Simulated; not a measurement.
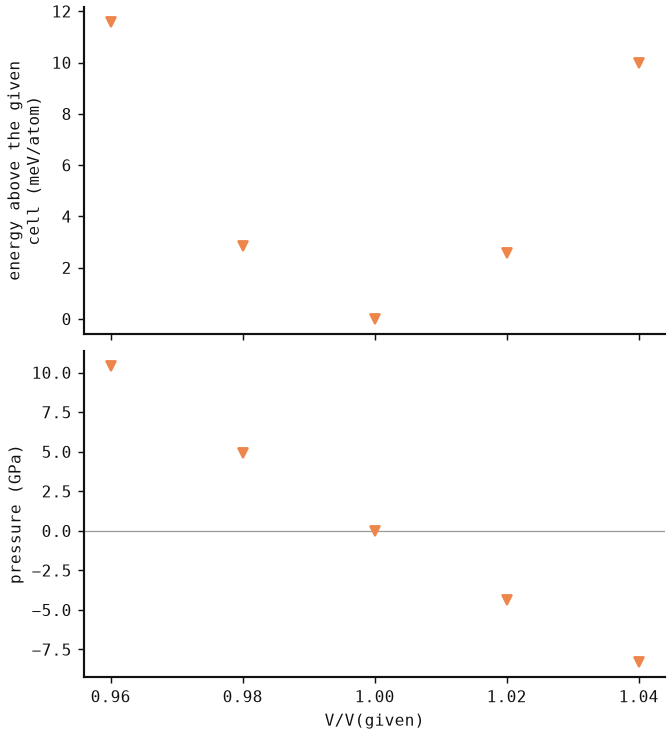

How it was computed, with an electronic-structure code: plane-wave density functional theory, PAW datasets, Gaussian smearing 0.05 eV: equation of state, the given zero-pressure cell scaled in volume with shape and atoms relaxed (as far as symmetry leaves them free). Level: RPBE with D4, no spin polarisation. The state reached is without moments.

exact exchange fraction 0; fraction rule fixed; exchange screening 0 1/Å; wave cutoff 420 eV; k mesh 10×10×10.

Cell as given: a = 2.967 Å, b = 2.967 Å, c = 2.967 Å, α = 60.00°, β = 60.00°, γ = 60.00°; 2 atoms.

Figure. Energy above the given cell and pressure against V/V(given) for GaN, space group Fm-3m (No. 225).

V(given) is 9.24 Å³/atom.

The energy above the given cell is 11.57 meV/atom at V/V(given) 0.96 and 10.00 meV/atom at 1.04; the lowest computed point is at V/V(given) 1.00 (0.00 meV/atom). The pressure falls from 10.43 GPa at V/V(given) 0.96 to −8.32 GPa at 1.04, and changes sign near 1.00. The bulk modulus is 233 GPa. The bulk modulus pressure slope is 3.88. The gap on the k mesh is 0.87 eV.

Cost: 5 of the runs behind this (inputs of 2 atoms) took 0.52 to 0.59 s of wall time each (median 0.53 s), on 4 threads of Arm Neoverse V2. Launch command: `dft run input.yaml --threads 4 --pin off --max-ram 8192MiB --backend cpu --events-out ev --progress --plain --runs-dir out`. The hosts were shared, so the times are rough. The program was a development build.
